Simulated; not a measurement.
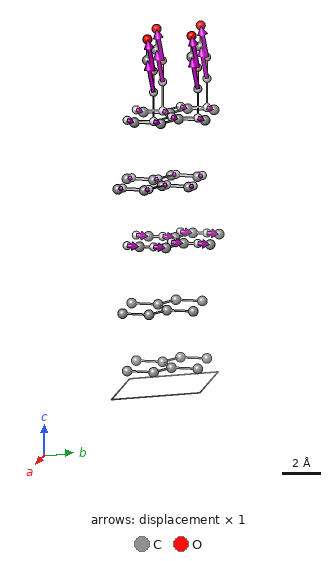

This is a constrained relaxation of a slab of composition C11O (cut from the Fmmm phase). The starting structure is drawn faded, the final one solid; purple arrows show the displacements, at their true length.

A ball-and-stick model of the 2 × 2 repeat of the cell, outlined in the plane, without the vacuum, seen slightly off an axis.

Case: CO put at a top C site. The slab is the (0 0 1) face of C with CO on it. 4 atoms are held fixed.

All numbers below come from DFT PBE+D3(BJ), scalar-relativistic, plane waves, PAW. (plane-wave cutoff 420 eV; k-point mesh 12 × 12 × 1; occupations gaussian; smearing width 0.1 eV; no spin polarisation; dipole correction; atoms relaxed in a fixed cell; force threshold 0.03 eV/Å; at most 70 steps)

> What happened in the run?

The largest moves, 1.75 Å, are those of C and O atoms. Largest moves by element: C 1.75 Å, O 1.74 Å. The cell stays as it was. Among the contacts that change: C–C 1.580 → 3.482 Å, C–C 2.126 → 3.895 Å, C–C 2.126 → 3.478 Å, C–O 1.150 → 1.134 Å. Near contacts open: C–C (1.58 → 3.48 Å). Over 19 accepted moves (21 points after the start) the energy falls by 2.772 eV per cell of the calculation. Largest force component: 5.1 eV/Å at the start, 0.0079 eV/Å at the end. The line search rejected the trial steps at points 14, 19 of the run, counted from 0. The forces were under the threshold at step 17 (counted from 0), but the run went on from there.

Limits of the set-up: the periodic images lie only 2.5 Å apart, so the values are limited by the cell's size.

Time and hardware: the PBE+D3(BJ) relaxation behind this (12 atoms in its input) took 3.7 min (wall time) on one thread of AMD EPYC 9R45 (Zen 5), with a peak memory of 0.58 GiB. Launch command: `dft run input.yaml --threads 1 --pin off --max-ram 2560MiB --backend cpu --events-out ev --progress --plain --runs-dir out`. The host was shared with other jobs. The program was a development build.
